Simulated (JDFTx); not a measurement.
**A series of single points on SnP**

System: SnP (Fm-3m, 2 atoms in the cell).
Method: Kohn-Sham DFT of a periodic cell, PBE, PseudoDojo-SR-PBE-0.5-standard, no spin polarisation (JDFTx 1.7.0 (patched build)).

The 7 runs differ only in the geometry, by an even scaling of the cell at fixed fractional positions. The structure derives from a Materials Project entry.

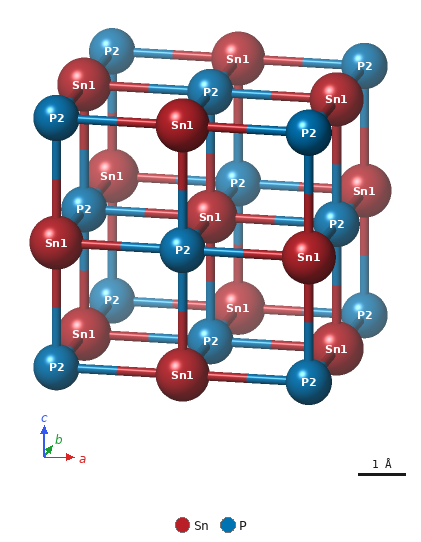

Figure 1. The structure of run 4 (ball-and-stick view of the cell 4 times as large as that of the calculation, set on its symmetry axes, seen slightly off an axis; atoms are numbered from 1 in the order of the input).

## Input of run 4
```
lattice \
    0.0000000000     5.2521845046     5.2521845046 \
    5.2521845046     0.0000000000     5.2521845046 \
    5.2521845046     5.2521845046     0.0000000000
coords-type Lattice
ion Sn     0.5000000000     0.5000000000     0.5000000000 1
ion P      0.0000000000     0.0000000000     0.0000000000 1

ion-species pseudo/Sn.upf
ion-species pseudo/P.upf
elec-cutoff 36
elec-ex-corr gga-PBE
kpoint-folding 8 8 8
elec-smearing Fermi 0.0018374661
elec-n-bands 15
electronic-SCF nIterations 100 energyDiffThreshold 1e-08
electronic-minimize nIterations 30 energyDiffThreshold 1e-7
forces-output-coords Cartesian

dump-name run.$VAR
dump End Ecomponents EigStats BandEigs Kpoints Forces Stress
```

Command:
```bash
jdftx -c 1 -i SnP.in -o SnP.out
```

Run 3 differs from it as follows:
```diff
-    0.0000000000     5.2521845046     5.2521845046 \
-    5.2521845046     0.0000000000     5.2521845046 \
-    5.2521845046     5.2521845046     0.0000000000
+    0.0000000000     5.2169338821     5.2169338821 \
+    5.2169338821     0.0000000000     5.2169338821 \
+    5.2169338821     5.2169338821     0.0000000000
```

## Results, with one run withheld

| run | volume per atom (Å³) | free energy per atom, from the lowest run given (meV) | pressure (GPa) |
| --- | --- | --- | --- |
| 1 | 20.181 | 35.73 | 7.21 |
| 2 | 20.611 | 19.29 | 5.07 |
| 3 | 21.040 | ? | ? |
| 4 | 21.470 | 2.04 | 1.49 |
| 5 | 21.899 | 0.00 | 0.04 |
| 6 | 22.328 | 1.62 | −1.25 |
| 7 | 22.758 | 6.52 | −2.42 |

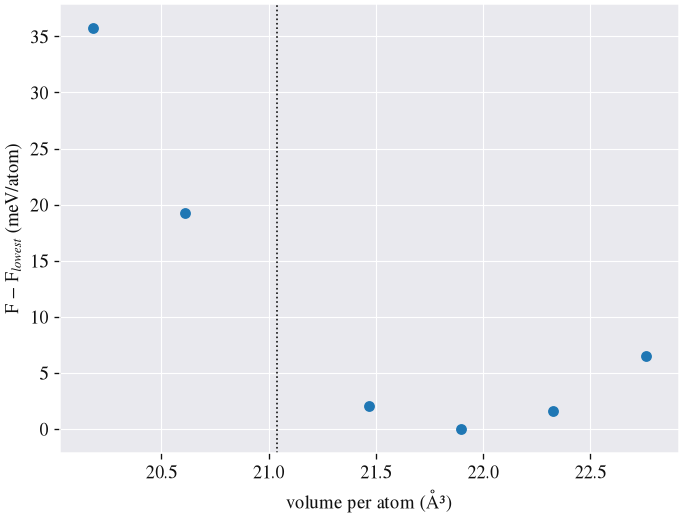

Figure 2. Free energy per atom of the runs given; the dotted line marks run 3.

What should run 3 give?

A cubic polynomial in V^(−2/3) (the Birch–Murnaghan form), fitted to the 6 runs given, misses them by at most 0.01 meV per atom. With x = V^(−2/3) − 0.12930 Å⁻², it reads F = 1.6984 + 2142.3 x + 6.7807e+05 x² + 3.916e+06 x³ (meV per atom). At run 3 it gives 8.29 meV per atom, and the run itself gives 8.28. The slope of the fit gives a pressure −dF/dV of 3.18 GPa there, and the run prints 3.16 GPa. The fit has its minimum at 21.914 Å³ per atom, where V d²F/dV² gives 69.9 GPa: the bulk modulus at this level, since symmetry fixes the shape and the positions.

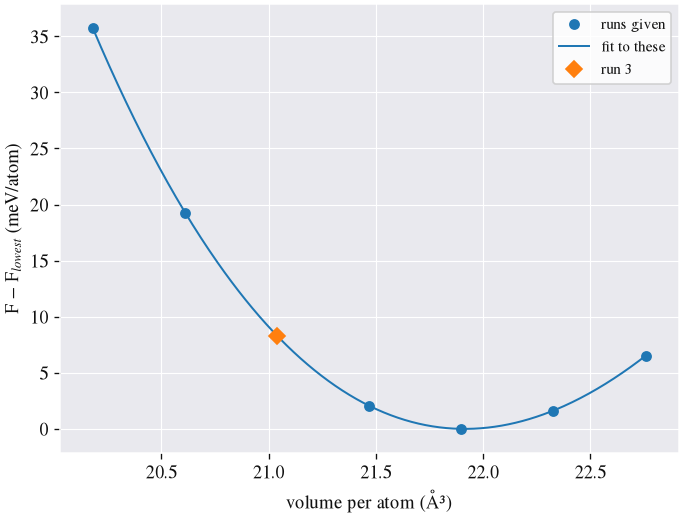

Figure 3. The fit and the withheld run.

## Some lines of the output (run 3)
```
[...]
unit cell volume = 283.972
     Etot =      -74.3301796132617483
        F =      -74.3304764194675869
	HOMO-LUMO gap: +0.001033
	Optical gap  : +0.055167 at state 1 ( [ +0.000000 +0.000000 +0.125000 ] spin 0 )
```

Timing: 7 timed runs behind this (PBE equation of state; inputs of 2 atoms) needed 43 to 64 s of wall time each (median 63 s), on one thread of AMD EPYC 7R43 (Zen 3). The hosts were shared with other jobs.
